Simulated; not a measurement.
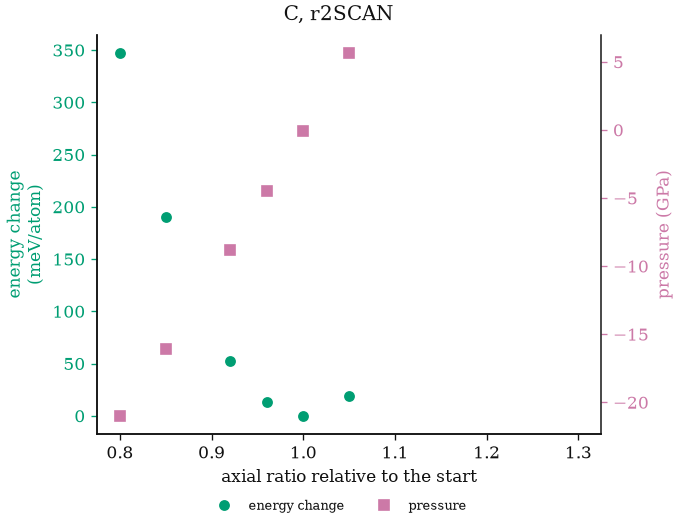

The plot gives the computed energy change and pressure against relative axial ratio for C, space group P6/mmm (No. 191).

Starting cell:
```yaml
crystal:
  lattice:
    - [2.45617, 0.00000, 0.00000]
    - [-1.22809, 2.12711, 0.00000]
    - [0.00000, 0.00000, 8.52380]
  atoms:
    - { symbol: C, position: [0.33333, 0.66667, 0.00000] }
    - { symbol: C, position: [0.66667, 0.33333, 0.00000] }
```

Calculation: deformation of a crystal at fixed volume, lengths along the axis scaled against those across it, fractional coordinates fixed, by plane-wave density functional theory with PAW datasets, free energies less that of the undisturbed cell, pressure positive in compression; scalar-relativistic. Level: r2SCAN, no spin polarisation.

- wave cutoff: 500 eV
- k mesh: 24×24×6
- occupations: Gaussian
- smearing width: 0.15 eV
- k shift: (0, 0, 0) (mesh steps)
- start: as given
- path: axial
- axis direction: (0, 0, 1) (Cartesian unit vector)

The points at relative axial ratio 1.10, 1.20 and 1.30 are left out of the plot. What values does the calculation give there?

```csv
axial ratio relative to the start,energy change (meV/atom),pressure (GPa)
1.10,74,11.5
1.20,284,23.4
1.30,612,35.8
```

Caveats: reference crystal is not relaxed; the atomic fractions, and in a volume scan the shape, are frozen while scaling, which makes layered, chain and framework solids too stiff.

Time and hardware: 9 of the runs behind this (r2SCAN single point; inputs of 2 atoms) took 5 to 8.6 s of wall time each (median 5.6 s), on one thread of Intel Xeon 6975P-C (Granite Rapids). Launch command: `dft run input.yaml --threads 1 --pin off --max-ram 2560MiB --backend cpu --events-out ev --progress --plain --runs-dir out`. The hosts were shared, so the times are rough. The program was a development build.
